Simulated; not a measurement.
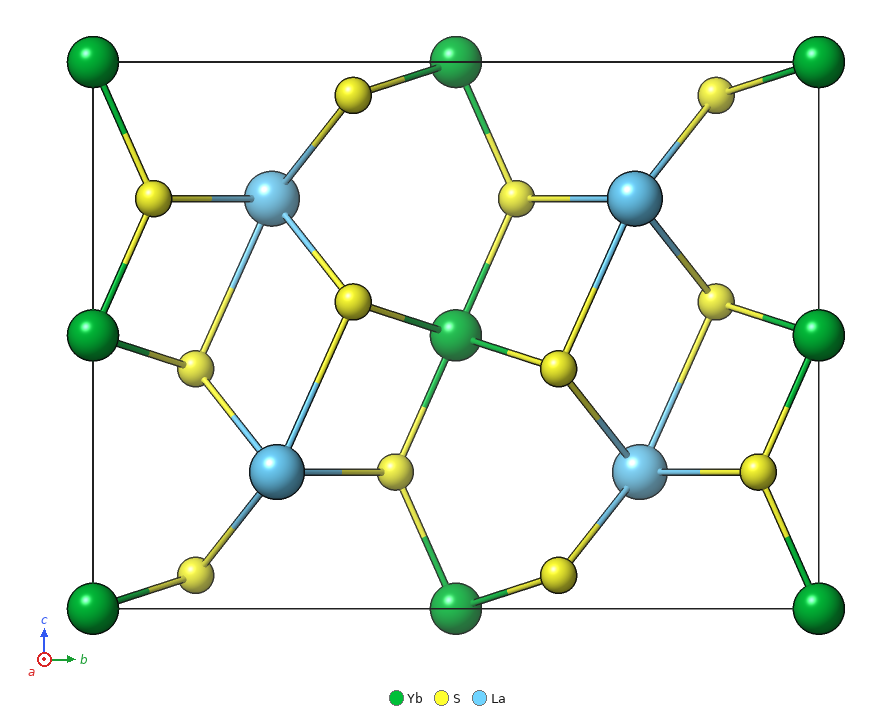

The figure gives a ball-and-stick picture of the atoms, viewed along the a axis. One conventional unit cell is framed, with atoms on its boundary repeated.

Cell parameters: a = 3.941 Å, b = 12.687 Å, c = 9.555 Å, α = 90.00°, β = 90.00°, γ = 90.00°.

The composition is LaYbS3.

### Which of the Bravais lattices applies?

Base-centred orthorhombic.

### What is the coordination of Yb?

Six S in an octahedral arrangement at about 2.6 to 2.7 Å.

### In how many dimensions do the bonds extend?

The bonds build a three-dimensional framework.

The geometry is that of a structure as deposited in the Crystallography Open Database, scaled to 101.3 % of the listed volume, without relaxation. A calculation with the program used it as input.

The run behind this (10 atoms in its input) took 2.1 min on 2 threads (processor not recorded). The program was a development build.
